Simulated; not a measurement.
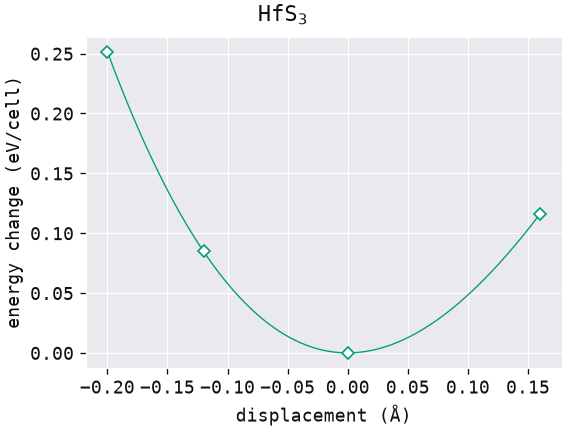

The plot gives the computed energy change against displacement for HfS₃, space group P2_1/m (No. 11).

Starting cell:
```xyz
8
Lattice="5.1425 0.0000 0.0034 0.0000 3.6087 0.0000 -1.2019 0.0000 9.1474" Properties=species:S:1:pos:R:3 pbc="T T T"
Hf    0.6836    2.7065    5.9540
Hf    3.2570    0.9022    3.1968
S     4.2948    2.7065    1.6423
S    -0.3542    0.9022    7.5085
S     0.6848    0.9022    4.1022
S     3.2558    2.7065    5.0486
S     1.7232    0.9022    7.5077
S     2.2174    2.7065    1.6431
```

Method: one atom of a crystal moved along a line, all else fixed, by plane-wave density functional theory with PAW datasets, free energies less that of the undisturbed cell, pressure positive in compression; scalar-relativistic. Level: r2SCAN, no spin polarisation.

wave cutoff 500 eV; k mesh 6×8×4; occupations Gaussian; smearing width 0.05 eV; k shift (0, 0, 0) (mesh steps); start relaxed; moved atom 7; direction (0.7071, −0.7071, 0) (Cartesian unit vector).

From this curve and the settings, what does the calculation give for the force along the direction (sum over moved atoms), pressure and gap on the k mesh at the same points?

The force along the direction (sum over moved atoms) falls from 2.72 eV/Å at displacement −0.20 Å to −1.33 eV/Å at 0.16 Å, and changes sign near 0.00 Å. The pressure falls from 2.272 GPa at displacement −0.20 Å to −1.082 GPa at 0.16 Å, and changes sign near 0.00 Å. The gap on the k mesh stays open and runs from 1.414 eV at displacement −0.20 Å to 1.279 eV at 0.16 Å, with its largest value, 1.477 eV, at 0.00 Å.

| displacement (Å) | force along the direction (sum over moved atoms) (eV/Å) | pressure (GPa) | gap on the k mesh (eV) |
| --- | --- | --- | --- |
| −0.20 | 2.72 | 2.272 | 1.414 |
| −0.12 | 1.49 | 1.220 | 1.444 |
| 0.00 | 0.00 | −0.001 | 1.477 |
| 0.16 | −1.33 | −1.082 | 1.279 |

Time and hardware: 4 of the runs behind this (r2SCAN single point; inputs of 8 atoms) needed 78 s to 3.3 min of wall time each, on 2 threads of Intel Xeon at 2.5 GHz (Skylake/Cascade Lake). Launch command: `dft run input.yaml --threads 2 --pin off --max-ram 5120MiB --backend cpu --events-out ev --progress --plain --runs-dir out`. The hosts were shared with other jobs. The program was a development build.
